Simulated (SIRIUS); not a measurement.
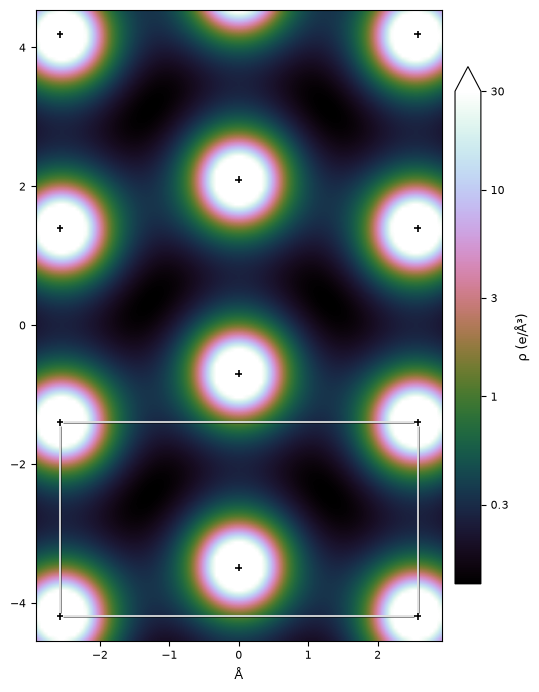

The total electron density on a plane through atoms (crosses mark nuclei in the plane).

Method: Kohn-Sham DFT of a periodic cell, PBE, all-electron FP-LAPW in SIRIUS.

Candidates:
A. CoO, a = 3.00 Å, b = 3.00 Å, c = 3.00 Å, α = 90.69°, β = 119.60°, γ = 119.60°. Space group P1; spin-polarised.
B. Pb, a = 4.95 Å, b = 4.95 Å, c = 4.95 Å, α = 90.00°, β = 90.00°, γ = 90.00°. Space group Fm-3m.
C. Ge, a = 5.15 Å, b = 5.15 Å, c = 2.79 Å, α = 90.00°, β = 90.00°, γ = 90.00°. Space group I4₁/amd; a cell that goes back to a database of computed crystals (as listed there, or changed since), not necessarily the ambient phase.

Which candidate gave the map?

Candidate C: Ge on the (100) plane of the conventional cell, which holds Ge. Ge–Ge (2.67 Å): ρ at the midpoint is about 0.34 e/Å³. Ge–Ge (2.79 Å): ρ at the midpoint is about 0.26 e/Å³.

Wall time of the runs: PBE band structure, 56 s; PBE single point (2 runs, 2 atoms), 71 s to 18 min each. They ran on one thread of Arm Neoverse V1 or Arm Neoverse V2. This isn't a like-for-like benchmark. The hosts were shared, so the times are rough.
